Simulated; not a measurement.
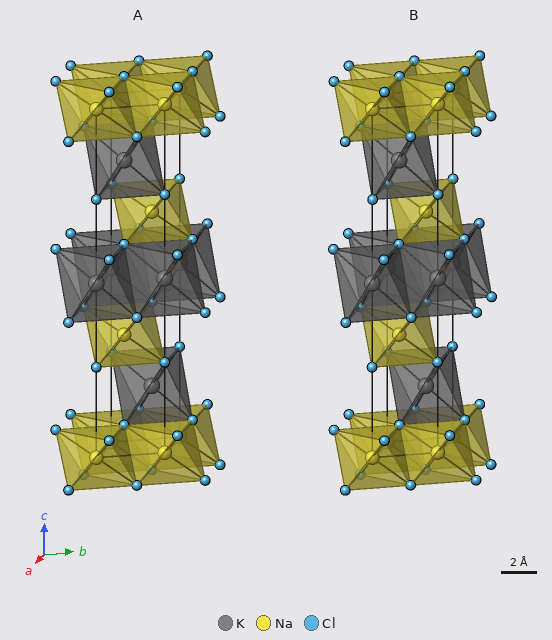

Two geometries of solid KNaCl2 (built on the database structure type) at its r2SCAN-relaxed geometry: one is the relaxed structure, the other was perturbed away from it. Style: polyhedral. Shown: the conventional cell (3 times the calculation's cell), slightly off an axis. Lengths and directions refer to the drawn axes.

Computed with DFT, r2SCAN, plane waves, PAW. Set-up: plane-wave cutoff 500 eV; k-point mesh 8 × 8 × 8; occupations fixed; no spin polarisation.

Which is the distorted one, and what does the distortion cost?

Answer. Structure B is the perturbed one. The cell is strained by −4.8 % along [1 2 0] and none across it (volume −4.8 %). The atoms were relaxed with r2SCAN under that strain, and this is a single point on that geometry. Among the bonded contacts that change: Cl–Na 2.867 → 2.754 to 2.848 Å, Cl–K 3.093 → 3.019 to 3.067 Å. The space group (tolerance 0.01 Å) goes from R-3m (No. 166) to C2/m (No. 12). The energy rises by 7.6 meV per atom. The pressure goes from 0.0 to 1.2 GPa. The principal stresses (compression positive) are 2.2 GPa in a general direction near [1 2 0] and 0.8 GPa across it. The forces stay under 0.01 eV/Å.

Cost: of two timed runs behind this (r2SCAN single point; inputs of 4 atoms), the shorter took 8.1 s of wall time and the longer 14 s, on 4 threads of Arm Neoverse V1. Launch command: `dft run input.yaml --threads 4 --pin off --max-ram 4608MiB --backend cpu --events-out ev --progress --plain --runs-dir out`. The hosts were shared, and the program was a development build.
